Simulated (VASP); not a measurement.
**Geometry relaxation of Os (part 2 of 2)**

Continued. System: Os (P6₃/mmc, 2 atoms in the cell). Method: Kohn-Sham DFT of a periodic cell, PBE with D3(BJ), VASP PAW PBE potentials, recommended, no spin polarisation (VASP 6.6.1); cutoff 600 eV, 15×15×9 k-mesh, methfessel-paxton of 0.1 eV. The structure derives from an entry of the Crystallography Open Database.

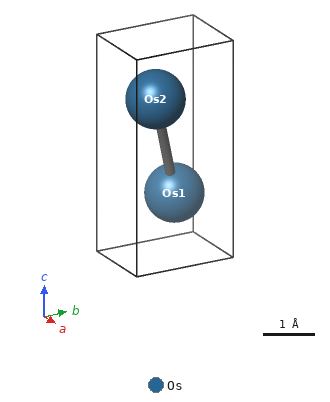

**Figure 1.** The geometry at step 1 of the log (ball-and-stick view of the cell of the calculation, seen slightly off an axis; atoms are numbered from 1 in the order of the input).

**Parts of OUTCAR, continued**
```
  energy without entropy =      -22.50643476  energy(sigma->0) =      -22.50567077

------------------------ aborting loop because EDIFF is reached ----------------------------------------

 Edisp (eV)   -1.27977

 E8    (eV) :    -0.6290

  FORCE on cell =-STRESS in cart. coord.  units (eV):
  Direction    XX          YY          ZZ          XY          YZ          ZX
  --------------------------------------------------------------------------------------
  -------------------------------------------------------------------------------------
  Total      -1.41598    -1.41598    -1.50775    -0.00000     0.00000     0.00000
  in kB     -79.34016   -79.34016   -84.48231    -0.00000     0.00000     0.00000
  external pressure =      -81.05 kB  Pullay stress =        0.00 kB

 VOLUME and BASIS-vectors are now :
 -----------------------------------------------------------------------------
  energy-cutoff  :      600.00
  volume of cell :       28.59
      direct lattice vectors                 reciprocal lattice vectors
     2.753474040  0.000000000  0.000000000     0.363177566  0.209680666  0.000000000
    -1.376737020  2.384578467  0.000000000     0.000000000  0.419361331  0.000000000
     0.000000000  0.000000000  4.354925535     0.000000000  0.000000000  0.229625051

 POSITION                                       TOTAL-FORCE (eV/Angst)
 -----------------------------------------------------------------------------------
     -0.00000      1.58972      1.08873        -0.000000     -0.000000      0.000000
      1.37674      0.79486      3.26619         0.000000      0.000000      0.000000
 -----------------------------------------------------------------------------------
    total drift:                               -0.000000      0.000000     -0.000000

  FREE ENERGIE OF THE ION-ELECTRON SYSTEM (eV)
  ---------------------------------------------------
  free  energy   TOTEN  =       -23.7850585665 eV

  energy  without entropy=      -23.7862045449  energy(sigma->0) =      -23.78544056

--------------------------------------- Ionic step        2  -------------------------------------------

 number of electron      16.0000000 magnetization

------------------------ aborting loop because EDIFF is reached ----------------------------------------

 Edisp (eV)   -1.27977

 E8    (eV) :    -0.6290

  FORCE on cell =-STRESS in cart. coord.  units (eV):
  Direction    XX          YY          ZZ          XY          YZ          ZX
  --------------------------------------------------------------------------------------
  -------------------------------------------------------------------------------------
  Total      -1.49048    -1.49048    -1.33858     0.00000    -0.00000     0.00000
  in kB     -83.51456   -83.51456   -75.00327     0.00000    -0.00000     0.00000
  external pressure =      -80.68 kB  Pullay stress =        0.00 kB

 VOLUME and BASIS-vectors are now :
 -----------------------------------------------------------------------------
  energy-cutoff  :      600.00
  volume of cell :       28.59
      direct lattice vectors                 reciprocal lattice vectors
     2.755507280  0.000000000  0.000000000     0.362909584  0.209525946 -0.000000000
    -1.377753640  2.386339305  0.000000000     0.000000000  0.419051892 -0.000000000
     0.000000000  0.000000000  4.348501062     0.000000000  0.000000000  0.229964299

 POSITION                                       TOTAL-FORCE (eV/Angst)
 -----------------------------------------------------------------------------------
     -0.00000      1.59089      1.08713        -0.000000      0.000000      0.000000
      1.37775      0.79545      3.26138         0.000000     -0.000000      0.000000
 -----------------------------------------------------------------------------------
    total drift:                               -0.000000      0.000000     -0.000000

  FREE ENERGIE OF THE ION-ELECTRON SYSTEM (eV)
  ---------------------------------------------------
  free  energy   TOTEN  =       -23.7850149959 eV

  energy  without entropy=      -23.7862334374  energy(sigma->0) =      -23.78542114

--------------------------------------- Ionic step        3  -------------------------------------------

 number of electron      16.0000000 magnetization

 Free energy of the ion-electron system (eV)
  ---------------------------------------------------
  ext. energy  EPLUGINS =         0.00000000
  ---------------------------------------------------
  free energy    TOTEN  =       -22.50531339 eV

  energy without entropy =      -22.50649138  energy(sigma->0) =      -22.50570606

 E-fermi :   9.1396     XC(G=0): -13.9320     alpha+bet :-14.9969

 val. band max:        9.1321586226   @ k =   0.1333  -0.0000   0.3333
 cond. band min:       9.1633218863   @ k =   0.0000   0.0000   0.0000
 fundamental gap:      0.0311632637
 Fermi energy:         9.1396339628

 k-point     1 :       0.0000    0.0000    0.0000
  band No.  band energies     occupation
      1      -1.6060      2.00000
      2       1.5525      2.00000
      3       6.1827      2.00000
      4       6.1827      2.00000
      5       6.4254      2.00000
      6       6.9936      2.00000
      7       6.9936      2.00000
      8       7.6280      2.00000
      9       7.6280      2.00000
     10       9.1633      0.61127
     11      10.7732     -0.00000
     12      10.7732     -0.00000

 k-point     2 :       0.0667   -0.0000    0.0000
  band No.  band energies     occupation
      1      -1.4302      2.00000
      2       1.7088      2.00000
      3       5.8259      2.00000
      4       6.3367      2.00000
      5       6.7323      2.00000
      6       6.8936      2.00000
      7       7.1371      2.00000
      8       7.4077      2.00000
      9       7.5044      2.00000
     10       8.4158      2.00000
     11      10.8582     -0.00000
     12      11.7900      0.00000

 k-point     3 :       0.1333   -0.0000    0.0000
  band No.  band energies     occupation
      1      -0.9234      2.00000
      2       2.1309      2.00000
      3       5.3308      2.00000
      4       6.5428      2.00000
      5       6.5911      2.00000
      6       6.7900      2.00000
      7       7.1911      2.00000
      8       7.2178      2.00000
      9       7.5578      2.00000
     10       7.8022      2.00000
     11      11.0607     -0.00000
     12      13.4298      0.00000

 k-point     4 :       0.2000   -0.0000    0.0000
  band No.  band energies     occupation
      1      -0.1537      2.00000
      2       2.6309      2.00000
      3       4.9425      2.00000
      4       5.4438      2.00000
      5       6.2933      2.00000
      6       6.7964      2.00000
      7       7.4627      2.00000
      8       7.5146      2.00000
      9       7.8243      2.00000
     10       8.2240      2.00000
     11      11.2892      0.00000
     12      15.1730      0.00000

 k-point     5 :       0.2667   -0.0000    0.0000
  band No.  band energies     occupation
      1       0.7420      2.00000
      2       2.8221      2.00000
      3       4.4699      2.00000
      4       4.9448      2.00000
      5       6.2123      2.00000
      6       6.4064      2.00000
      7       7.1691      2.00000
      8       8.4546      2.00000
      9       8.6490      2.00000
     10       9.0769      1.86345
     11      11.4843      0.00000
     12      16.9076      0.00000

 [... the levels of 18 k-points are left out ...]

 k-point    24 :       0.4000    0.2000    0.0000
  band No.  band energies     occupation
      1       2.8686      2.00000
      2       3.2110      2.00000
      3       3.2111      2.00000
      4       5.2500      2.00000
      5       5.5702      2.00000
      6       6.2849      2.00000
      7       7.5487      2.00000
      8      10.5188     -0.00000
      9      11.1012     -0.00000
     10      11.2955      0.00000
     11      14.0705      0.00000
     12      14.7152      0.00000

 [... further k-points ...]

------------------------ aborting loop because EDIFF is reached ----------------------------------------

 Edisp (eV)   -1.27977

 E8    (eV) :    -0.6290

  FORCE on cell =-STRESS in cart. coord.  units (eV):
  Direction    XX          YY          ZZ          XY          YZ          ZX
  --------------------------------------------------------------------------------------
  -------------------------------------------------------------------------------------
  Total      -1.44434    -1.44434    -1.44371    -0.00000    -0.00000     0.00000
  in kB     -80.92933   -80.92933   -80.89444    -0.00000    -0.00000     0.00000
  external pressure =      -80.92 kB  Pullay stress =        0.00 kB

 VOLUME and BASIS-vectors are now :
 -----------------------------------------------------------------------------
  energy-cutoff  :      600.00
  volume of cell :       28.59
      direct lattice vectors                 reciprocal lattice vectors
     2.754245815  0.000000000  0.000000000     0.363075799  0.209621910 -0.000000000
    -1.377122908  2.385246844  0.000000000     0.000000000  0.419243821 -0.000000000
     0.000000000  0.000000000  4.352485265     0.000000000  0.000000000  0.229753793

 POSITION                                       TOTAL-FORCE (eV/Angst)
 -----------------------------------------------------------------------------------
     -0.00000      1.59016      1.08812        -0.000000     -0.000000      0.000000
      1.37712      0.79508      3.26436         0.000000      0.000000      0.000000
 -----------------------------------------------------------------------------------
    total drift:                               -0.000000      0.000000     -0.000000

  FREE ENERGIE OF THE ION-ELECTRON SYSTEM (eV)
  ---------------------------------------------------
  free  energy   TOTEN  =       -23.7850842735 eV

  energy  without entropy=      -23.7862622624  energy(sigma->0) =      -23.78547694

 reached required accuracy - stopping structural energy minimisation
```

**CONTCAR**
```
Os
   1.00000000000000
     2.7542458153153455    0.0000000000000000    0.0000000000000000
    -1.3771229076576728    2.3852468442578014    0.0000000000000000
     0.0000000000000000    0.0000000000000000    4.3524852647055754
  Os
     2
Direct
     0.3333333332999970    0.6666666667000030    0.2500000000000000
     0.6666666667000030    0.3333333332999970    0.7500000000000000

  0.00000000E+00  0.00000000E+00  0.00000000E+00
  0.00000000E+00  0.00000000E+00  0.00000000E+00
```

**Trajectory as extended XYZ (Å, eV, eV/Å), 3 frames, from step=0 to step=2**
```
2
Lattice="2.7535 0.0000 0.0000 -1.3767 2.3846 0.0000 0.0000 0.0000 4.3549" Properties=species:S:1:pos:R:3:forces:R:3 step=0 energy=-23.78506
Os    0.0000    1.5897    1.0887    0.0000   0.0000   0.0000
Os    1.3767    0.7949    3.2662    0.0000   0.0000   0.0000
2
Lattice="2.7555 0.0000 0.0000 -1.3778 2.3863 0.0000 0.0000 0.0000 4.3485" Properties=species:S:1:pos:R:3:forces:R:3 step=1 energy=-23.78502
Os    0.0000    1.5909    1.0871    0.0000   0.0000   0.0000
Os    1.3778    0.7954    3.2614    0.0000   0.0000   0.0000
2
Lattice="2.7542 0.0000 0.0000 -1.3771 2.3852 0.0000 0.0000 0.0000 4.3525" Properties=species:S:1:pos:R:3:forces:R:3 step=2 energy=-23.78508
Os    0.0000    1.5902    1.0881    0.0000   0.0000   0.0000
Os    1.3771    0.7951    3.2644    0.0000   0.0000   0.0000
```

This output came from the following input.

**INCAR**
```
ALGO = Fast
EDIFF = 1E-7
EDIFFG = -0.01
ENCUT = 600
GGA = PE
IBRION = 2
ISIF = 4
ISMEAR = 1
IVDW = 12
LASPH = True
LCHARG = False
LREAL = False
LWAVE = False
NELM = 80
NSW = 40
PREC = Accurate
SIGMA = 0.1
```

**KPOINTS**
```
k-points
0
Gamma
  15 15 9
```

**POSCAR**
```
Os                                      
1.0
    2.7534740402      0.0000000000      0.0000000000
   -1.3767370201      2.3845784674      0.0000000000
    0.0000000000      0.0000000000      4.3549255351
  Os            
     2
Direct
     0.3333333332999970    0.6666666667000030    0.2500000000000000
     0.6666666667000030    0.3333333332999970    0.7500000000000000
```

Run as:
```bash
cat potpaw_PBE.64/Os/POTCAR > POTCAR
mpirun -np 1 vasp_std > vasp.out
```

**Summary**

| quantity | value |
| --- | --- |
| outcome | converged |
| space group (tolerance 0.01 Å) | P6₃/mmc (194) |
| electrons treated | 16 |
| free energy | −23.7851 eV |
| dispersion energy | −1.2798 eV |
| gap on the k-point mesh | none (metallic) |
| pressure | −8.09 GPa |
| final volume | 28.59 Å³ |
| largest force (length of the vector) at the end | under 0.001 eV/Å |
| final cell | a = 2.754 Å, b = 2.754 Å, c = 4.352 Å, α = 90.00°, β = 90.00°, γ = 120.00° |
| hardware | 1 thread of Intel Xeon (Sapphire Rapids), 360 GiB of memory available, shared host |
| wall time | 59 s |
| peak memory | 0.21 GiB |

**Notes**

Spin–orbit coupling is left out, which matters for Os. The cell is under a tension of 8.1 GPa at this level, so it is not at its volume of zero pressure.
